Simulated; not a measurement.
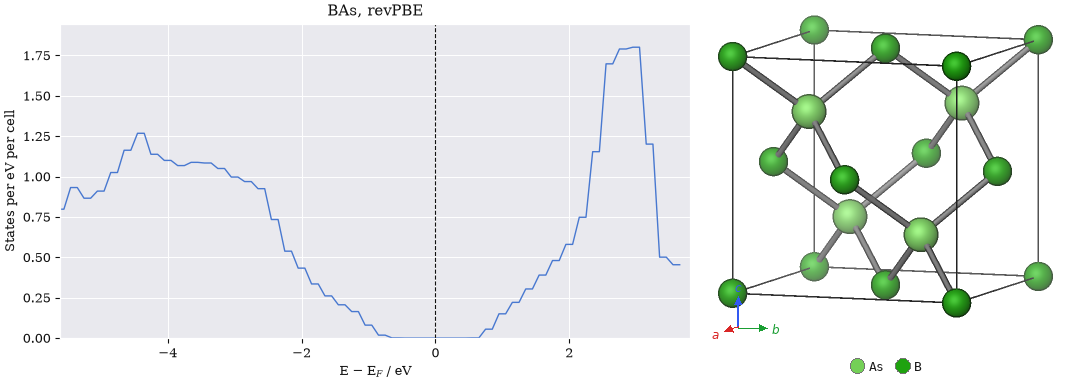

Density of states, beside the structure. Energies are counted from the Fermi level.

Calculation on zincblende BAs, space group F-43m (No. 216), 2 atoms in the primitive cell; cubic a = 4.777 Å.

Computed with an electronic-structure code: revPBE with D3(BJ)+ATM dispersion, all-electron LAPW, non-collinear spin, random start that ends with little or no moment, no spin-orbit coupling, 8×8×8 k mesh in the self-consistent step.

Question: Is there a gap at the Fermi level, and how wide?

Answer: There is a gap; over the k points computed it is 1.22 eV.

The density of states comes from the program's own step for it, whose mesh and broadening can differ from those of the self-consistent step. Spin-orbit coupling is left out, which matters for As. LDA, GGA and most meta-GGA functionals understate gaps.

Timing: the run behind this (2 atoms in its input) took 53 s on one thread of Arm Neoverse V1, with a peak memory of 0.4 GiB. The host was shared, so the time is rough. The program was a development build.
